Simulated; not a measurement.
```cif
data_structure
_symmetry_space_group_name_H-M 'P 1'
_symmetry_Int_Tables_number 1
_cell_length_a 5.6620
_cell_length_b 5.6620
_cell_length_c 5.6620
_cell_angle_alpha 90.000
_cell_angle_beta 90.000
_cell_angle_gamma 90.000
_cell_volume 181.51
loop_
_atom_site_label
_atom_site_type_symbol
_atom_site_fract_x
_atom_site_fract_y
_atom_site_fract_z
_atom_site_occupancy
Y1 Y 0.50000 0.00000 0.00000 1
Y2 Y 0.00000 0.50000 0.00000 1
Y3 Y 0.00000 0.00000 0.50000 1
Y4 Y 0.50000 0.50000 0.50000 1
P1 P 0.00000 0.00000 0.00000 1
P2 P 0.50000 0.50000 0.00000 1
P3 P 0.50000 0.00000 0.50000 1
P4 P 0.00000 0.50000 0.50000 1
```

Space group Fm-3m.

Computed with DFT, PBE, PAW with the program's default frozen-core files, fully relativistic files with spin-orbit coupling.

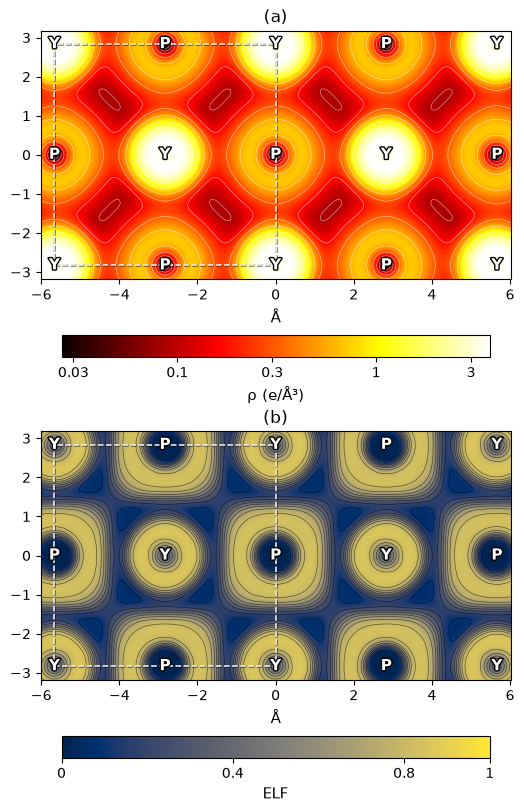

YP. (a) valence electron density; (b) electron localisation function on the (100) plane of the conventional cell.

The density is the valence pseudo-density of a PAW calculation; it isn't the true density close to the nuclei.

Interpret the plot.

Answer. Atoms in the plane: Y and P. Y–P (2.83 Å): ρ is about 0.26 e/Å³ halfway; the ELF peaks at about 0.85 in the valence shell of P, 0.9 Å from its nucleus, and is about 0.30 at the midpoint. Between the atoms the lowest density in this plane is 0.09 e/Å³. The features right at Y lie inside the PAW spheres, where the map follows smoothed inner orbitals and isn't to be read closely.

The run behind this (2 atoms in its input) took 18 s on one thread of Arm Neoverse V1, with a peak memory of 0.52 GiB. Command: `dft run input.yaml --threads 1 --pin off --max-ram 2048MiB --backend cpu --events-out ev --progress --plain --runs-dir out`. The host was shared, and the program was a development build.
